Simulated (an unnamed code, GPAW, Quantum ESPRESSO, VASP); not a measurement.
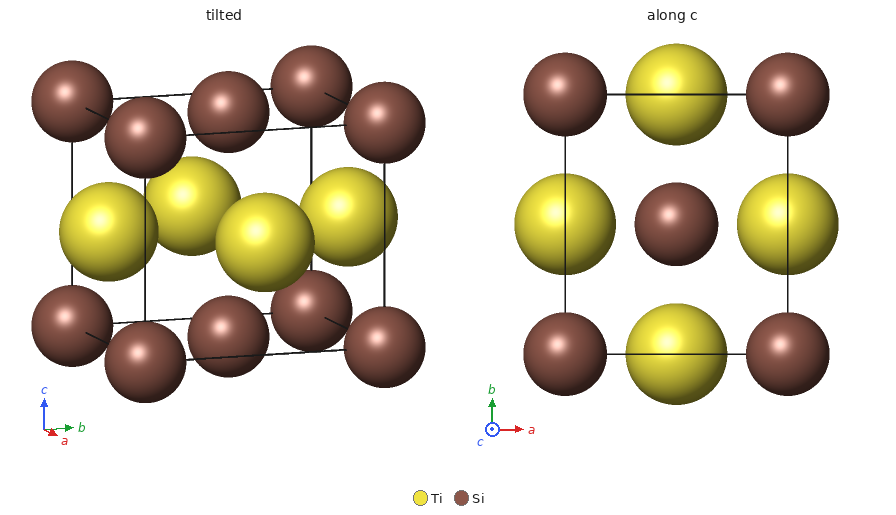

TiSi, space group Cmmm (No. 65), a = 3.632 Å, b = 4.235 Å, c = 3.804 Å, α = 90.00°, β = 90.00°, γ = 90.00° (14.63 Å³/atom). Shown here is a spheres-only view of the crystal, taken slightly off an axis and along the c axis. The conventional unit cell is outlined; an atom on or near a face, edge or corner is repeated at each equivalent position. The cell is a structure listed in the Materials Project. It needn't be the stable form of this composition.

The cell was scaled uniformly, at fixed shape and fractional positions, in four programs or potential sets. Alike in all runs: functional PBE; k mesh 10 × 10 × 7 on the run's cell of 2 atoms; occupations fermi-dirac, width 0.05 eV; no spin polarisation; no spin-orbit coupling.

Energies from GPAW (PAW data 1.2.1):

| volume (Å³/atom) | E − E(lowest point) (meV/atom) |
| --- | --- |
| 13.752 | 29.27 |
| 14.045 | 13.49 |
| 14.337 | 3.90 |
| 14.630 | 0.00 |
| 14.922 | 1.20 |
| 15.215 | 7.04 |
| 15.508 | 17.02 |

What equilibrium volume and bulk modulus do these points give?

Answer. V0 = 14.70 Å³/atom, B0 = 137 GPa and B0′ = 4.0. V0 lies 0.5 % above the volume of the cell as given.

The same fit in all programs:

```tsv
program	V0 (Å³/atom)	B0 (GPa)	B0′
GPAW (PAW data 1.2.1)	14.70	137	4.0
Quantum ESPRESSO (SSSP 1.3 efficiency)	14.64	137	4.0
unnamed code (unnamed-code PAW soft_1)	14.64	137	4.0
VASP (PBE potentials, release 64 Ti_sv, Si)	?	?	?
```

Estimate the row of VASP (PBE potentials, release 64 Ti_sv, Si).

Answer. V0 = 14.63 Å³/atom, B0 = 137 GPa and B0′ = 3.9. The other rows span 14.64 to 14.70 Å³/atom and 137 to 137 GPa.

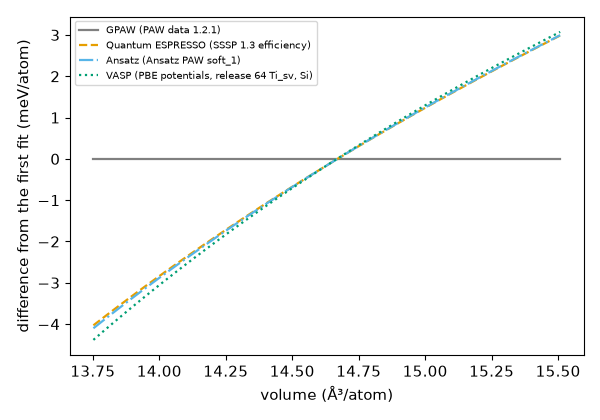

Each fitted curve, counted from its own minimum, less that of GPAW (PAW data 1.2.1). With one functional throughout, the spread comes from potentials, basis sets and numerical settings; B0′ is uncertain by a few tenths over so narrow a range.

Caveat: the cell was scaled at fixed shape and fractional positions, which overstates the stiffness of a crystal with free parameters, most of all of layers and chains.

The runs:

- GPAW: on 1 thread of an Arm Neoverse V1, started by `OMP_NUM_THREADS=1 python run.py`.
- Quantum ESPRESSO: on 1 thread of an Arm Neoverse V1, started by `OMP_NUM_THREADS=1 pw.x -in pw.in > pw.out`.
- unnamed code: 12 s of wall time on 1 thread of an Intel Xeon at 2.3 GHz.
- VASP: on 1 core of an Intel Xeon 6975P-C (Granite Rapids), started by `mpirun -np 1 vasp_std > vasp.out`.

Time, that of a single run on a host shared with other jobs (which can slow it), covers the whole scan over volumes. The unnamed code was a development build. The version of Quantum ESPRESSO was 7.5.
